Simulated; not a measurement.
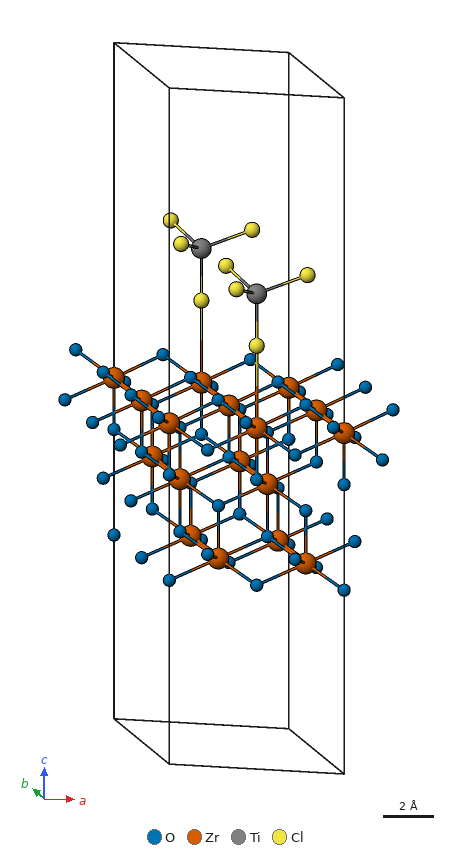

We look at a ball-and-stick model of the crystal from the side at a slight tilt. Atoms at the boundary of the simulation cell (the box) are drawn once for each face, edge or corner they touch. Some atoms of the next cells are drawn as well.

Zr₁₂TiCl₄O₂₄, a = 7.19 Å, b = 7.19 Å, c = 28.25 Å, α = 90.00°, β = 90.00°, γ = 120.00°.

Run with DFT PBE+D3(BJ), scalar-relativistic, plane waves, PAW and these settings: a basis cut at 420 eV, k-points on a 3×3×1 grid, Gaussian smearing of 0.05 eV, no spin polarisation.

Does it come out as a metal, or with a gap?

Answer. A semiconductor at this level, with a gap of 2.18 eV on the k-mesh (the true edges may lie between mesh points, so the gap can be somewhat smaller).

Provenance: a structure based on an entry of the Crystallography Open Database, from which, or from its relaxed cell, a slab was cut and an adsorbate added. The atoms were relaxed in a fixed cell with the program, DFT PBE+D3(BJ), scalar-relativistic, plane waves, PAW, but for 16 held in place.

Some atoms or directions were held in place while the rest relaxed, and force components of up to 0.9 eV/Å remain.

Run time: the PBE+D3(BJ) relaxation behind this (41 atoms in its input) took 34 s (wall time) on 8 threads of Intel Xeon Platinum 8488C (Sapphire Rapids), with a peak memory of 3.5 GiB. The command was `dft run input.yaml --threads 8 --pin off --max-ram 20480MiB --backend cpu --events-out ev --progress --plain --runs-dir out`. The host was shared with other jobs. The program was a development build.
